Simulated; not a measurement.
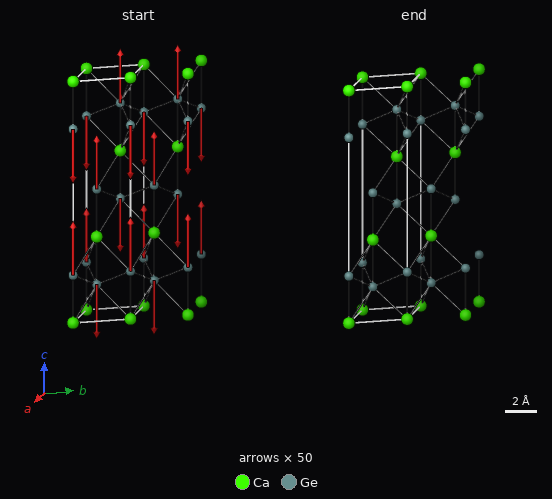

The structure of a crystal of CaGe2 (a generated structure, set up in R-3m) (coarse preliminary run) before (left) and after (right) a relaxation, at one scale. The red arrows give the displacements (the part carried along by the change of the cell is left out), 50 times their true length.

Style: ball-and-stick. Shown: the conventional cell (3 times the calculation's cell), repeated 1 × 2 × 1 with one cell outlined, slightly off an axis. Lengths and directions refer to the drawn axes.

Case: Si → Ge on all its sites, cell and atoms relaxed.

All numbers below come from DFT PBE, scalar-relativistic, plane waves, PAW.

The input:
```yaml
crystal:
  lattice:
    - [1.9805664638, 1.143480581, 5.441529732]
    - [-1.9805664638, 1.143480581, 5.441529732]
    - [0.0, -2.286961162, 5.441529732]
  atoms:
    - { symbol: Ca, position: [0.0, 0.0, 0.0] }
    - { symbol: Ge, position: [0.8026322108, 0.8026322108, 0.8026322108] }
    - { symbol: Ge, position: [0.1973677892, 0.1973677892, 0.1973677892] }
basis:
  ecutwfc: 420
kpoints:
  mp_grid: { grid: [6, 6, 6] }
hamiltonian:
  xc: pbe
scf:
  occupations: { method: gaussian, width: 0.1 }
output:
  forces: true
  stress: true
  eigenvalues: true
relax:
  adjacent_minimum: "off"
  f_tol: 0.05
  max_steps: 60
  cell: { stress_tol: 0.5 }
```

Question: What changed between the two?

Answer: The energy falls by 27.8 meV per atom in 2 accepted moves (3 points after the start). Largest force component: 0.81 eV/Å at the start, 0.049 eV/Å at the end. Pressure: 0.61 GPa at the start and 0.07 GPa at the end. The SCF was repeated once at an unchanged geometry on a basis and grid sized afresh for the cell, which shifted the energy by less than 0.05 meV per atom at most. The largest moves relative to the cell, 0.074 Å, are those of Ge2 and Ge3. Ge3 goes along +c. Ca stays in place. Cell: a = b 3.961 → 4.022 Å (+1.5 %), c 16.325 → 15.727 Å (−3.7 %). Volume −0.7 %. Among the contacts that change: Ca1–Ge2 3.187 → 3.107 Å, Ge2–Ge3 2.497 → 2.576 Å, Ca1–Ge2 (another image) 3.222 → 3.179 Å. The space group stays R-3m (No. 166).

The PBE cell relaxation behind this (3 atoms in its input) needed 15 s of wall time on one thread (processor not recorded). The program was a development build.
